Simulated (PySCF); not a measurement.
## Energy of Pt along an even scaling of the cell

System: Pt (1 atom in the cell).
Method: Kohn-Sham DFT of a periodic cell in Gaussian orbitals, LDA, DZVP-MOLOPT-SR/GTH-PBE, no spin polarisation (PySCF 2.14.0).

The 7 runs differ only in the geometry, by an even scaling of the cell at fixed fractional positions. The structure derives from an entry of the Crystallography Open Database.

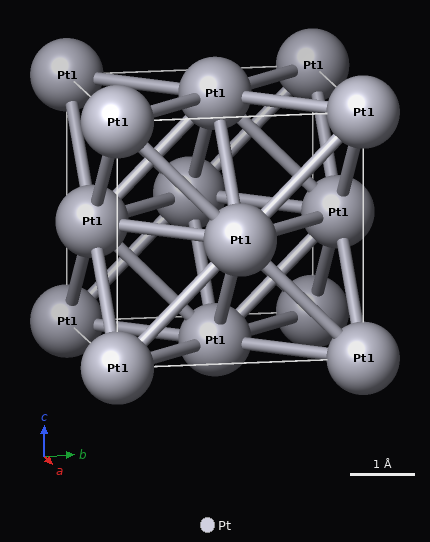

Figure 1. The structure of run 4 (ball-and-stick view of the cell 4 times as large as that of the calculation, set on its symmetry axes, seen slightly off an axis; atoms are numbered from 1 in the order of the input). An atom can appear more than once, as a periodic image.

**The input of run 4**
```python
import json
import numpy as np
from pyscf.pbc import gto, scf, dft, df
from pyscf.pbc.tools import pyscf_ase
from ase.io import read

atoms = read('Pt.xyz')
cell = pyscf_ase.cell_from_ase(atoms)
cell.basis = 'DZVP-MOLOPT-SR-GTH-q18'
cell.pseudo = 'GTH-PBE-q18'
cell.ke_cutoff = 108  # hartree
cell.exp_to_discard = 0.02
cell.precision = 1e-08
cell.max_memory = 5880  # MB
cell.verbose = 4
cell.build()

res = {}
kpts = cell.make_kpts([4, 4, 4])
mf = dft.KRKS(cell, kpts, xc='LDA_X,LDA_C_PW')
mf = mf.multigrid_numint()
mf = mf.smearing(sigma=0.00183747, method='fermi')  # hartree
mf.conv_tol = 1e-07
mf.max_cycle = 60

atoms.calc = pyscf_ase.PySCF(method=mf)
print('ASE energy = %.8f eV' % atoms.get_potential_energy())
mf = atoms.calc.method_scan
res.update(converged=bool(mf.converged), e_tot=mf.e_tot, nelec=cell.nelectron, nao=cell.nao, mesh=list(map(int, cell.mesh)), a=cell.lattice_vectors().tolist(), coords=cell.atom_coords().tolist(),
           mo_energy=[np.real(x).tolist() for x in mf.mo_energy], mo_occ=[np.real(x).tolist() for x in mf.mo_occ])
res.update(e_free=mf.e_free, e_zero=mf.e_zero)
res.update(kpts=cell.get_scaled_kpts(kpts).tolist())
res['parts'] = {k: float(np.real(v)) for k, v in mf.scf_summary.items() if np.isscalar(v)}
json.dump(res, open('results.json', 'w'))
if not mf.converged:
    raise SystemExit('SCF not converged')

print('levels (eV)')
for i, kp in enumerate(res['kpts'][:40]):
    print('k %7.4f %7.4f %7.4f  ' % tuple(kp), ' '.join('%.3f' % (x * 27.211386) for x in res['mo_energy'][i][:14]))

# Mulliken populations
dm, s = np.asarray(mf.make_rdm1()), np.asarray(mf.get_ovlp())
sites = cell.aoslice_by_atom()[:, 2:]
tot = np.einsum('kij,kji->i', dm, s).real / len(kpts)
res['mulliken'] = [cell.atom_charge(i) - tot[a0:a1].sum() for i, (a0, a1) in enumerate(sites)]
print('Mulliken charges', np.round(res['mulliken'], 5))
res['done'] = True
json.dump(res, open('results.json', 'w'))
```

**File Pt.xyz of run 4**
```
1
Lattice="0.0000000000 1.9609000000 1.9609000000 1.9609000000 0.0000000000 1.9609000000 1.9609000000 1.9609000000 0.0000000000" Properties=species:S:1:pos:R:3 pbc="T T T"
Pt     0.0000000000      0.0000000000      0.0000000000
```

Command:
```bash
OMP_NUM_THREADS=4 python -u run.py > log
```

Lattice vectors (Å) and fractional positions of run 4:
```
   0.000000    1.960900    1.960900
   1.960900    0.000000    1.960900
   1.960900    1.960900    0.000000
Pt  0.000000  0.000000  0.000000
```

Run 5 has the same physical settings and fractional positions; its lattice vectors (Å) are:
```
   0.000000    1.973886    1.973886
   1.973886    0.000000    1.973886
   1.973886    1.973886    0.000000
```

**Results, with one run withheld**

```csv
run,volume per atom (Å³),"free energy per atom, from the lowest run given (meV)"
1,14.175,31.18
2,14.477,8.39
3,14.778,0.00
4,15.080,4.32
5,15.381,?
6,15.683,45.21
7,15.985,79.25
```

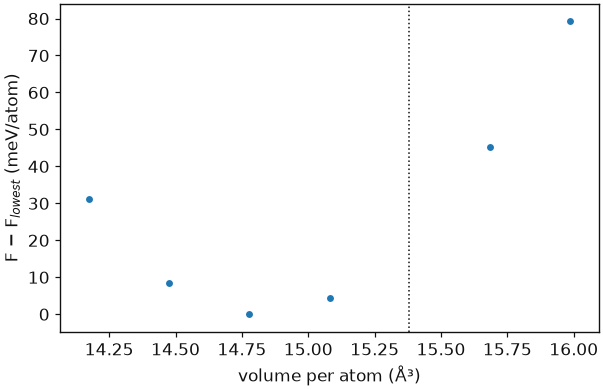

Figure 2. Free energy per atom of the runs given; the dotted line marks run 5.

Estimate the energy of run 5 from the others.

A cubic polynomial in V^(−2/3) (the Birch–Murnaghan form), fitted to the 6 runs given, misses them by at most 0.02 meV per atom. With x = V^(−2/3) − 0.16436 Å⁻², it reads F = 2.2174 − 3373.5 x + 1.2132e+06 x² + 4.6055e+06 x³ (meV per atom). At run 5 it gives 19.81 meV per atom, and the run itself gives 19.84. The fit has its minimum at 14.820 Å³ per atom, where V d²F/dV² gives 325 GPa: the bulk modulus at this level, since symmetry fixes the shape and the positions.

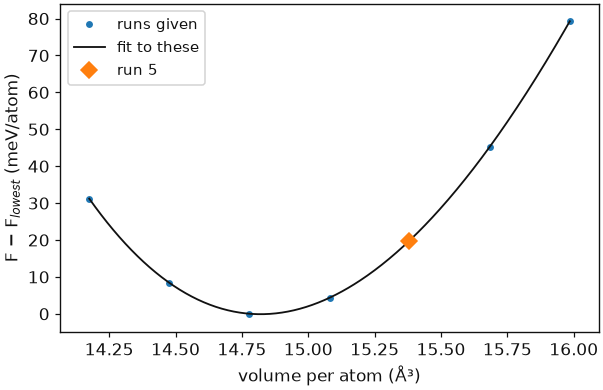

Figure 3. The fit and the withheld run.

**Output, shortened to warnings, some set-up lines, iterations and results (run 5)**
```
[...]
cycle= 1 E= -120.004179105659  delta_E= -2.56  |g|= 2.35  |ddm|= 34.4
cycle= 2 E= -119.983333320756  delta_E= 0.0208  |g|= 2.56  |ddm|=   18
cycle= 3 E= -120.049614982003  delta_E= -0.0663  |g|= 0.191  |ddm|= 10.7
cycle= 4 E= -120.050027631995  delta_E= -0.000413  |g|= 0.00455  |ddm|= 0.72
cycle= 5 E= -120.050027715585  delta_E= -8.36e-08  |g|= 4.61e-05  |ddm|= 0.017
    sigma = 0.00183747  Optimized mu = 0.850450747223  entropy = 0.505807432279
nelec by numeric integration = 18.00000000000003
    Total E(T) = -120.050027725654  Free energy = -120.050957131636  E0 = -120.050492428645
Extra cycle  E= -120.050027725654  delta_E= -1.01e-08  |g|= 5.06e-05  |ddm|= 0.000386
converged SCF energy = -120.050027725654
ASE energy = -3266.72764615 eV
levels (eV)
k  0.0000  0.0000  0.0000   -75.061 -29.759 -29.759 -29.759 12.660 19.151 19.151 19.151 21.341 21.341 43.314 45.972 45.972 45.972
k  0.0000  0.0000  0.2500   -75.049 -29.977 -29.791 -29.791 14.688 18.768 19.535 19.535 21.501 21.501 36.980 46.621 46.699 46.699
k  0.0000  0.0000  0.5000   -75.039 -30.190 -29.822 -29.822 15.606 19.118 19.118 22.224 22.971 22.971 28.537 43.306 43.306 48.769
k  0.0000  0.0000  0.7500   -75.049 -29.977 -29.791 -29.791 14.688 18.768 19.535 19.535 21.501 21.501 36.980 46.621 46.699 46.699
k -0.0000  0.2500  0.0000   -75.049 -29.977 -29.791 -29.791 14.688 18.768 19.535 19.535 21.501 21.501 36.980 46.621 46.699 46.699
k  0.0000  0.2500  0.2500   -75.044 -29.968 -29.841 -29.841 15.397 17.581 19.934 20.783 20.783 22.102 40.362 40.362 42.018 43.210
k  0.0000  0.2500  0.5000   -75.032 -30.119 -29.935 -29.873 16.692 17.859 19.345 20.757 23.095 25.797 30.260 37.107 38.790 44.395
k  0.0000  0.2500  0.7500   -75.037 -30.069 -29.944 -29.823 17.024 18.290 18.719 20.415 21.189 24.693 33.912 35.645 44.090 44.472
k -0.0000  0.5000  0.0000   -75.039 -30.190 -29.822 -29.822 15.606 19.118 19.118 22.224 22.971 22.971 28.537 43.306 43.306 48.769
k -0.0000  0.5000  0.2500   -75.032 -30.119 -29.935 -29.873 16.692 17.859 19.345 20.757 23.095 25.797 30.260 37.107 38.790 44.395
k  0.0000  0.5000  0.5000   -75.028 -30.168 -29.922 -29.922 15.935 16.355 22.966 23.398 23.398 24.414 31.515 34.976 34.976 45.965
k  0.0000  0.5000  0.7500   -75.032 -30.119 -29.935 -29.873 16.692 17.859 19.345 20.757 23.095 25.797 30.260 37.107 38.790 44.395
k -0.0000  0.7500  0.0000   -75.049 -29.977 -29.791 -29.791 14.688 18.768 19.535 19.535 21.501 21.501 36.980 46.621 46.699 46.699
k  0.0000  0.7500  0.2500   -75.037 -30.069 -29.944 -29.823 17.024 18.290 18.719 20.415 21.189 24.693 33.912 35.645 44.090 44.472
k  0.0000  0.7500  0.5000   -75.032 -30.119 -29.935 -29.873 16.692 17.859 19.345 20.757 23.095 25.797 30.260 37.107 38.790 44.395
k  0.0000  0.7500  0.7500   -75.044 -29.968 -29.841 -29.841 15.397 17.581 19.934 20.783 20.783 22.102 40.362 40.362 42.018 43.210
k  0.2500 -0.0000 -0.0000   -75.049 -29.977 -29.791 -29.791 14.688 18.768 19.535 19.535 21.501 21.501 36.980 46.621 46.699 46.699
[...]
```

Notes: Points of doubt noted for this run: coarse mesh. Spin–orbit coupling is left out, which matters for Pt. The k-point mesh may be coarse for a cell of this size, so the results may not be converged.

Time and hardware: 7 timed runs behind this took 29 to 42 s of wall time each (median 33 s), on 4 threads of Arm Neoverse V1. The hosts were shared with other jobs.
